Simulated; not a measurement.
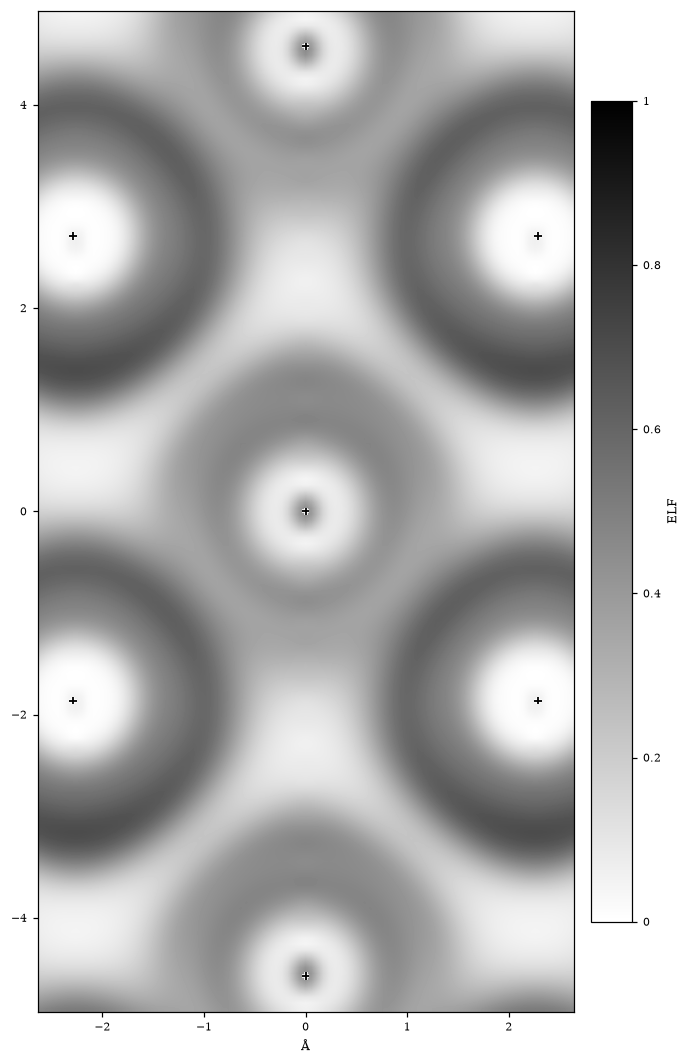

The ELF on a plane through atoms (crosses mark nuclei in the plane).

Computed with an electronic-structure code, DFT r2SCAN, scalar-relativistic, plane waves, PAW.

Candidates:
A. AlGaN2, a = 3.15 Å, b = 3.15 Å, c = 5.10 Å, α = 90.00°, β = 90.00°, γ = 120.00°. Space group P3m1; a cell that goes back to a database of computed crystals (as listed there, or changed since), not necessarily the ambient phase.
B. BiTe, a = 4.57 Å, b = 6.47 Å, c = 4.57 Å, α = 90.00°, β = 90.00°, γ = 90.00°. Space group Imm2; changed on purpose from its base cell (atom 2 (Te) moved by (-0.300, -0.300) A along y and z); not relaxed (largest force 0.9 eV/Å); computed pressure about 3 GPa in this cell; computed without spin polarisation.

Which system is this?

Answer. Candidate B: BiTe on the (010) plane of the conventional cell, which holds Bi and Te. Bi–Te (2.95 Å): the ELF peaks at about 0.65 in the valence shell of Te, 1.3 Å from its nucleus, and is about 0.50 at the midpoint.

Time and hardware: of two timed runs behind this (r2SCAN single point; inputs of 2 to 4 atoms), the shorter needed 22 s of wall time and the longer 4.5 min, on one thread of Arm Neoverse V2 or Intel Xeon at 2.5 GHz (Skylake/Cascade Lake). The hosts were shared with other jobs. The program was a development build.
